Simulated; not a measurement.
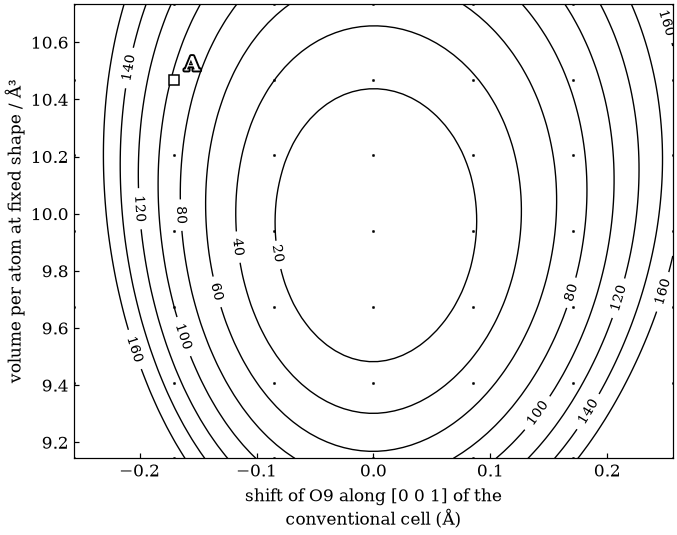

ZrO2 (Pnma, No. 62; 12 atoms in the cell). The energy is mapped over a free internal coordinate and the cell. The first coordinate is: shift of O9 along [0 0 1] of the conventional cell, Cartesian (0 0 1), its symmetry partners moved as symmetry demands (measured in the relaxed cell); the second: volume per atom at fixed shape. Nothing is relaxed (all other coordinates fixed). Grid: 7 × 7 points. Points are written as (first, second). All energies are given in meV/atom relative to the lowest grid point. All numbers below come from DFT PBEsol, scalar-relativistic, plane waves, PAW. Settings: cutoff 520 eV, k-mesh 4×8×4 in the order of the run's cell vectors, gaussian smearing 0.05 eV, no spin polarisation.

Drawn: contour lines labelled in meV/atom (none above 160), dots at the grid points, the point A. Between grid points the surface is interpolated.

**Is A at rest? If not, where is it pushed?**

A, at (−0.171 Å, 10.469 Å³), is not a stationary point. The computed force is 930 meV/atom for each Å towards larger values of the first coordinate and 60 meV/atom for each Å³ towards smaller values of volume per atom at fixed shape.

PAW datasets: the set soft_1.

A run of the calculation behind this (12 atoms in its input) took 11 min on 4 threads of Arm Neoverse N1. Launch command: `dft run input.yaml --threads 4 --pin off --max-ram 8192MiB --backend cpu --events-out ev --progress --plain --runs-dir out`. The host was shared, and the program was a development build.
